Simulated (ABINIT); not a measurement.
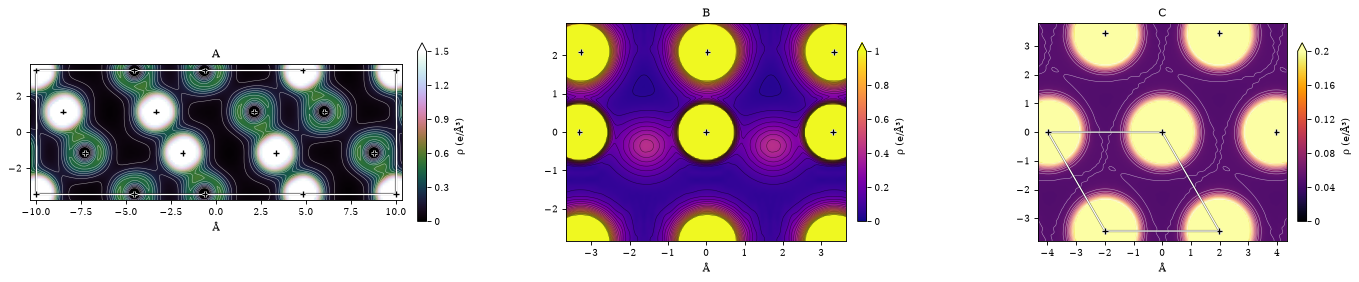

The valence pseudo-density of 3 systems, each on a plane through atoms (crosses mark nuclei in the plane).

Level of theory: ABINIT, Kohn-Sham DFT of a periodic cell, PBE, JTH PAW PBE v2.0.

System 1: Ca, the (001) plane of the conventional cell. Space group P-1.

```
Ca
1.0
     3.98000    0.00000    0.00000
    -1.99000    3.44678    0.00000
     0.00000    0.00000    6.52000
Ca
2
Direct
  0.66934 0.33321 0.75355
  0.33066 0.66679 0.24645
```

System 2: MgO, the (010) plane of the conventional cell. Space group P1; a cell that goes back to a database of computed crystals (as listed there, or changed since), not necessarily the ambient phase; not relaxed (largest force 1.5 eV/Å); computed pressure about 4 GPa in this cell.

```yaml
crystal:
  lattice:
    - [-1.65389, -2.86463, 0.00000]
    - [3.30779, 0.00000, 0.00000]
    - [0.00000, 0.00000, 4.98288]
  atoms:
    - { symbol: Mg, position: [0.65037, 0.31393, 0.48706] }
    - { symbol: Mg, position: [0.32622, 0.64896, 0.00891] }
    - { symbol: O, position: [0.66888, 0.33209, 0.90705] }
    - { symbol: O, position: [0.33892, 0.64311, 0.41259] }
```

System 3: TePt, the (110) plane of the conventional cell. Space group R-3m; not relaxed (largest force 0.5 eV/Å); computed pressure about 6 GPa in this cell.

```
Pt Te
1.0
     3.96313    0.00000    0.00000
    -1.98157    3.43217    0.00000
     0.00000    0.00000   19.98310
Pt Te
6 6
Direct
  0.00000 0.00000 0.12967
  0.66667 0.33333 0.46300
  0.33333 0.66667 0.79633
  0.66667 0.33333 0.20367
  0.33333 0.66667 0.53700
  0.00000 0.00000 0.87033
  0.33333 0.66667 0.06867
  0.00000 0.00000 0.40200
  0.66667 0.33333 0.73533
  0.33333 0.66667 0.26467
  0.00000 0.00000 0.59800
  0.66667 0.33333 0.93133
```

> Which map belongs to which system?

Panel A is system 3, TePt: the plane holds Pt and Te. Te–Pt (2.59 Å): ρ at the midpoint is about 0.53 e/Å³. Panel B is system 2, MgO: the plane holds Mg and O. Panel C is system 1, Ca: the plane holds Ca.

Time and hardware: 3 timed runs behind this (PBE single point; inputs of 2 to 4 atoms) took 89 s to 5.7 min of wall time each, on one thread of Arm Neoverse V1. Launch command: `abinit run.abi > log 2>&1`. The hosts were shared with other jobs, which can slow a run.
